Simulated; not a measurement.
**ZnO$_{2}$: single-point calculation**

ZnO$_{2}$ (Pa-3, 12 atoms in the cell), computed with DFT PBEsol, scalar-relativistic, plane waves, PAW, no spin polarisation.

The structure derives from a Materials Project entry.

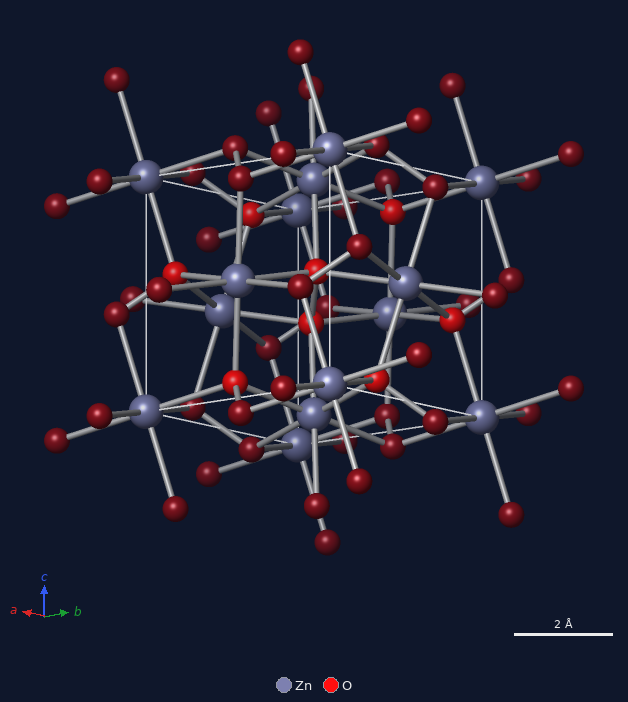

The structure (ball-and-stick view of the cell of the calculation, seen at an oblique angle; neighbours outside the cell are drawn fainter). An atom can appear more than once, as a periodic image.

## Input
```yaml
crystal:
  lattice:
    - [4.8687926729, 0.0, 0.0]
    - [0.0, 4.8687926729, 0.0]
    - [0.0, 0.0, 4.8687926729]
  atoms:
    - { symbol: Zn, position: [0.0, 0.5, 0.5] }
    - { symbol: Zn, position: [0.5, 0.5, 0.0] }
    - { symbol: Zn, position: [0.5, 0.0, 0.5] }
    - { symbol: Zn, position: [0.0, 0.0, 0.0] }
    - { symbol: O, position: [0.4124792396, 0.0875207604, 0.9124792396] }
    - { symbol: O, position: [0.0875207604, 0.9124792396, 0.4124792396] }
    - { symbol: O, position: [0.9124792396, 0.4124792396, 0.0875207604] }
    - { symbol: O, position: [0.5875207604, 0.5875207604, 0.5875207604] }
    - { symbol: O, position: [0.4124792396, 0.4124792396, 0.4124792396] }
    - { symbol: O, position: [0.0875207604, 0.5875207604, 0.9124792396] }
    - { symbol: O, position: [0.9124792396, 0.0875207604, 0.5875207604] }
    - { symbol: O, position: [0.5875207604, 0.9124792396, 0.0875207604] }
basis:
  ecutwfc: 420
kpoints:
  mp_grid: { grid: [6, 6, 6] }
hamiltonian:
  xc: pbesol
scf:
  occupations: { method: gaussian, width: 0.05 }
output:
  forces: true
  stress: true
  eigenvalues: true
  write_density: true
  write_potential: true
  elf: true
  volumetric_format: npy
```

Hardware: 2 threads of Arm Neoverse V1, 24 GiB of memory available, shared host.

Launched with:
```bash
dft run input.yaml --threads 2 --pin off --max-ram 5120MiB --backend cpu --events-out ev --progress --plain --runs-dir out
```

## What the program printed
```
Engine: dft, aarch64-unknown-linux-gnu
Pseudopotentials: kind: paw
Pseudopotential: Zn, paw, valence charge 12, recommended cutoff 420 eV (normal), Zn.paw
Pseudopotential: O, paw, valence charge 6, recommended cutoff 420 eV (normal), O.paw
Functional definition: PBEsol
  exchange = pbesol_x
  correlation = pbesol_c
Crystal: 12 atoms, lattice volume = 115.415 Å³
Basis set: ecut = 420 eV, 2301 PW (Γ), exchange–correlation on 72×72×72 points (8 copies of the dense FFT grid, shifted against one another)
Bands: 60, of which v1, the nominal top of the filled ones, is band 48 counted from 1 (47 counted from 0)
Symmetry: 24 space group operations
Space group: Pa-3 (ITA 205), of the structure as read, at distance tolerance 4.9e-5 Å
k-points: 24 of 216
Non-local potential: Zn, projectors of the file, l = 0: 2, l = 1: 2, l = 2: 3, l = 3: 1
Non-local potential: O, projectors of the file, l = 0: 2, l = 1: 2, l = 2: 1
PAW form: soft (Blöchl's): semilocal exchange-correlation on the pseudo side does not see the compensation charge
PAW frozen core: Zn, regenerated for the run's functional, and the local potential with it (the file was generated under x = pbe(κ = 0.804, μ = 0.2195149727645171), c = pbe(β = 0.06672455060314922))
PAW frozen core: O, regenerated for the run's functional, and the local potential with it (the file was generated under x = pbe(κ = 0.804, μ = 0.2195149727645171), c = pbe(β = 0.06672455060314922))
PAW one-centre angular grid: Zn, 590 points (default); XC on 64 Gauss nodes
PAW one-centre angular grid: O, 110 points (default); XC on 64 Gauss nodes
Initial density: superposition of atomic densities (neutral atoms: chi_scale 0, normalization atom), corrected by the library's trained network
Initial wavefunctions: pseudopotential atomic-orbital guess
Functional: x = pbesol(κ = 0.804, μ = 0.12345679012345678), c = pbesol(β = 0.046)
SCF iter   1: F=—  HF=-17599.559079 eV  |F-HF|=—  |Δ(HF+E_count)|=         —  Δρ=1.80e-2  dr2=2.98e-1  ethr=1.77e-3  ⟨swp⟩=6.4  Hψ=5529  notcnv=0  defer=33
preconditioner: auto → Resta (q_TF=auto, 2.646 Å⁻¹)  ε∞=7.4  [insulator: Δε(μ)=2.167 eV  Ē_g=13.416 eV  σ=0.050 eV  W_gap=1.00  n_scr=32 (ndim 8)  ℏωp=33.9 eV  f_vac=0.003  D(μ)=0.00/eV (n_scr^D=0)  ε∞_Penn≈7.4]
SCF iter   2: F=—  HF=-17599.483561 eV  |F-HF|=—  |Δ(HF+E_count)|=   7.55e-2  Δρ=6.48e-3  dr2=4.97e-2  ethr=3.10e-4  ⟨swp⟩=3.0  Hψ=2836  notcnv=0  defer=151
SCF iter   3: F=—  HF=-17599.470469 eV  |F-HF|=—  |Δ(HF+E_count)|=   1.31e-2  Δρ=1.45e-3  dr2=1.48e-3  ethr=5.18e-5  ⟨swp⟩=2.1  Hψ=2403  notcnv=0  defer=151
SCF iter   4: F=—  HF=-17599.470369 eV  |F-HF|=—  |Δ(HF+E_count)|=   1.00e-4  Δρ=2.06e-4  dr2=3.73e-5  ethr=1.55e-6  ⟨swp⟩=2.7  Hψ=2399  notcnv=0  defer=151
SCF iter   5: F=—  HF=-17599.470368 eV  |F-HF|=—  |Δ(HF+E_count)|=   5.21e-7  Δρ=1.70e-4  dr2=1.71e-5  ethr=3.89e-8  ⟨swp⟩=2.0  Hψ=2328  notcnv=0  defer=151
SCF iter   6: F=—  HF=-17599.470366 eV  |F-HF|=—  |Δ(HF+E_count)|=   2.26e-6  Δρ=5.13e-5  dr2=1.88e-6  ethr=1.78e-8  ⟨swp⟩=2.0  Hψ=2000  notcnv=0  defer=151
SCF iter   7: F=-17599.470367 eV  HF=-17599.470367 eV  |F-HF|=3.49e-8  |Δ(HF+E_count)|=   6.21e-7  Δρ=9.18e-6  dr2=8.52e-8  ethr=1.04e-10  ⟨swp⟩=11.8  Hψ=10689  notcnv=0
SCF 1 converged in 7 iterations: F = -17599.470367 eV  dr2 = 8.52e-8
  greatest PAW one-centre occupation: 0.994 electrons in one spin orbital (limit 2), on the Zn atom at site 1 (counted from 0), in its partial waves of l = 2
SCF converged after 7 iterations
Free energy (F): -17599.470367 eV
Harris-Foulkes:  -17599.470367 eV  (|F-HF|=3.49e-8)
Internal energy: -17599.470367 eV  (E = F + TS)
E sigma→0 (E₀):  -17599.470367 eV
Fermi energy:    10.028933 eV
--- Per-component energies (eV) ---
  E_band       = 157.621103
  E_kinetic    = 1910.642209
  E_local      = -8545.476367  (includes V_loc(G=0)·N_el)
  E_nonlocal   = 2879.625665
  E_hartree    = 3382.836888
  E_xc         = -1115.581531
  E_vxc        = -945.537120  (∫ρ·V_xc dr)
  E_paw        = -8403.211927  (= ΣΔE_a)
  E_vpaw       = -1907.344574  (= ΣTr[D̂ρ^β])
  E_aug_tail   = 0.017499  (compensation charges beyond the density's cutoff)
  E_ewald      = -7711.794526
  E_core_change = 3.471723  (= ΣΔE_core)
  E_smearing   = -0.000000  (= −TS)
  E_closure    = -0.000000  (closes the sum)
  Σ components = -17599.470367   (vs F -17599.470367, Δ=0.00e0)
--- Forces (eV/Å), atoms counted from 1 ---
  atom   1  Zn     0.00000000    -0.00000000     0.00000000
  atom   2  Zn     0.00000000    -0.00000000    -0.00000000
  atom   3  Zn     0.00000000    -0.00000000    -0.00000000
  atom   4  Zn     0.00000000    -0.00000000     0.00000000
  atom   5  O      0.00038753    -0.00038753     0.00038753
  atom   6  O     -0.00038753     0.00038753     0.00038753
  atom   7  O      0.00038753     0.00038753    -0.00038753
  atom   8  O     -0.00038753    -0.00038753    -0.00038753
  atom   9  O      0.00038753     0.00038753     0.00038753
  atom  10  O     -0.00038753    -0.00038753     0.00038753
  atom  11  O      0.00038753    -0.00038753    -0.00038753
  atom  12  O     -0.00038753     0.00038753    -0.00038753
  max |Σ_I F_I| component: 2.44e-18 eV/Å
--- Stress (GPa, compression-positive) ---
       -0.004657       0.000000       0.000000
        0.000000      -0.004657       0.000000
        0.000000       0.000000      -0.004657
  P = ⅓ Tr σ = -0.0047 GPa (-0.047 kbar)
--- Band table (eV; the first three rows and the last of 24) ---
  k-point 0: bands = ["-13.7845", "-13.0088", "-13.0088", "-13.0088", "-7.1203", "-7.1203", "-7.1203", "-6.7030", "1.0121", "1.0121", "1.0121", "1.0367", "2.0704", "2.0704", "2.0704", "2.7863", "2.7863", "2.7863", "2.8764", "2.8764", "2.9863", "2.9863", "3.5228", "3.5228", "3.5228", "3.5688", "3.5688", "3.5688", "3.7283", "3.7283", "3.7416", "3.7416", "3.7416", "3.7691", "4.0105", "4.0105", "4.0105", "4.0399", "4.0399", "4.0399", "5.6818", "5.6818", "5.6818", "8.6150", "8.6150", "8.6150", "8.9147", "8.9147", "11.8337", "12.1889", "12.1889", "12.1889", "12.3606", "15.9567", "15.9567", "15.9567", "18.9811", "18.9811", "18.9811", "20.0783"]
  k-point 1: bands = ["-13.7328", "-13.0600", "-13.0019", "-13.0019", "-7.1325", "-7.1271", "-7.1112", "-6.7527", "0.9147", "0.9486", "0.9837", "1.0327", "1.9548", "2.0211", "2.1302", "2.4749", "2.7584", "2.7687", "2.8120", "2.8957", "2.9536", "3.0617", "3.2765", "3.4164", "3.5387", "3.5532", "3.5609", "3.7126", "3.7351", "3.7374", "3.7406", "3.7758", "3.7822", "3.8015", "4.0065", "4.0240", "4.1640", "4.2805", "4.3427", "4.5205", "5.6429", "5.8948", "5.9099", "8.4681", "8.4895", "8.6125", "8.6164", "8.8844", "11.3641", "12.0885", "12.1730", "12.3570", "12.8694", "15.7430", "15.8752", "15.9340", "18.9444", "18.9771", "18.9800", "19.0554"]
  k-point 2: bands = ["-13.5907", "-13.2012", "-12.9880", "-12.9879", "-7.1529", "-7.1435", "-7.0743", "-6.8706", "0.7056", "0.7539", "0.9429", "1.0406", "1.8534", "2.0352", "2.1333", "2.2508", "2.6206", "2.6944", "2.7284", "2.9053", "2.9538", "3.1754", "3.2069", "3.2137", "3.5320", "3.5528", "3.5710", "3.6589", "3.7394", "3.7401", "3.7642", "3.8148", "3.9050", "3.9343", "4.0281", "4.0929", "4.3480", "4.4075", "4.8579", "5.3272", "5.6837", "6.5272", "6.5736", "7.7959", "8.0404", "8.1012", "8.6382", "8.8021", "11.1819", "11.7952", "12.1576", "12.3067", "13.6889", "15.1721", "15.7253", "15.8388", "18.3859", "18.9076", "18.9912", "19.0884"]
  k-point 23: bands = ["-13.1305", "-13.1305", "-13.1305", "-13.1305", "-7.2866", "-7.2866", "-7.2866", "-7.2866", "0.9329", "0.9329", "0.9329", "0.9329", "1.8005", "1.8005", "1.8005", "1.8005", "1.9867", "1.9867", "1.9867", "1.9867", "3.6082", "3.6082", "3.6082", "3.6082", "3.6577", "3.6577", "3.6577", "3.6577", "3.7440", "3.7440", "3.7440", "3.7440", "4.7782", "4.7782", "4.7782", "4.7782", "6.2703", "6.2703", "6.2703", "6.2703", "6.5670", "6.5670", "6.5670", "6.5670", "6.7553", "6.7553", "6.7553", "6.7553", "12.4651", "12.4651", "12.4651", "12.4651", "15.5054", "15.5054", "15.5054", "15.5054", "15.8673", "15.8673", "15.8673", "15.8673"]
```

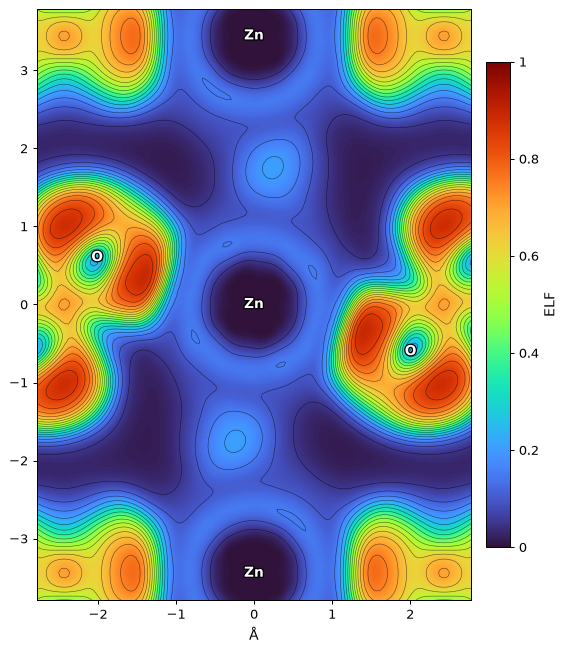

Electron localisation function on the (011) plane of the conventional cell. Zn–O (2.10 Å): the ELF is about 0.20 at the midpoint. The plotted fields are those of the smooth pseudo-waves, so they aren't physical inside the PAW spheres.

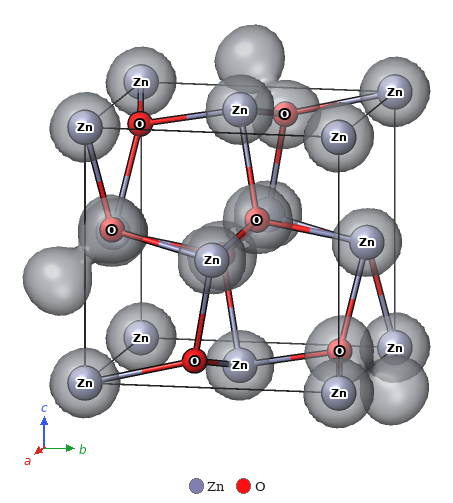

Isosurface of the valence charge density (pseudo) at 1.5 e/Å³ (grey), seen slightly off an axis. Sticks mark near contacts. The outline is the cell set on symmetry axes. At this value the density breaks into separate islands; it holds about 65 % of the electrons treated as valence. It is pinched off along the Zn–O (2.10 Å) contacts. On the grid the lowest density along these lines, outside the cores, is 1.8 e/Å³ (O–O, 1.48 Å) and 0.46 e/Å³ (Zn–O, 2.10 Å).

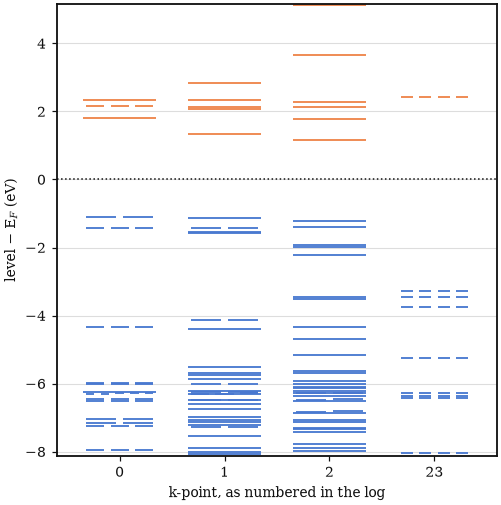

Kohn–Sham levels near the Fermi level (dotted) at the few k-points that the log prints; levels within 0.02 eV of each other stand side by side. Among these points the highest filled and lowest empty levels are 2.27 eV apart; the gap on the full mesh, 2.23 eV, has an edge at a point that isn't printed.

## Results in brief

```csv
quantity,value
outcome,converged
space group (tolerance 0.01 Å),Pa-3 (205)
electrons treated,96
free energy,−17599.4704 eV
Fermi energy,10.029 eV
gap on the k-point mesh,2.23 eV
pressure,0.00 GPa
largest force (length of the vector),0.001 eV/Å
wall time,8.2 s (CPU time 16 s)
peak memory,0.46 GiB
```
